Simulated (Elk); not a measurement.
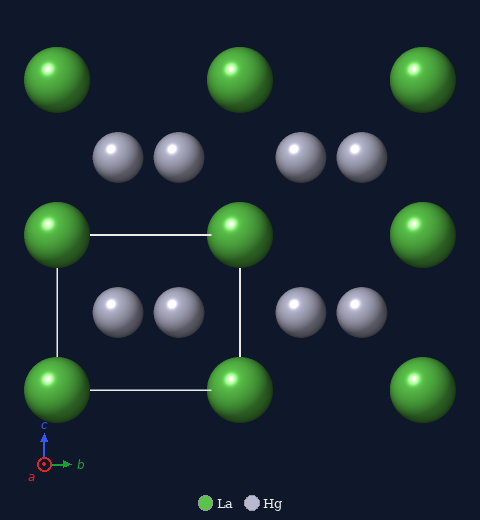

Projection along an edge of the hexagonal mesh, stacking direction c upwards. Every atom sits on one of the three columns of the mesh; call them A, B, C in the order in which they first turn up. The sequence starts with the first layer at or above the cell's origin.

LaHg₂. Coordinates: a calculation's input that goes back to an entry of the Crystallography Open Database (an earlier step may have relaxed or displaced it).

Question: Read off the stacking sequence over one period.

Answer: La(A) – Hg(B)+Hg(C) (two layers in 3.64 Å).

Heights of the layers:

| layer | atoms (column) | height (Å) | to next (Å) |
| --- | --- | --- | --- |
| 1 | La(A) | 0.00 | 1.82 |
| 2 | Hg(B)+Hg(C) | 1.82 | 1.82 |

Timing: the calculation behind this (3 atoms in its input) took 2.2 min on one thread (processor not recorded).
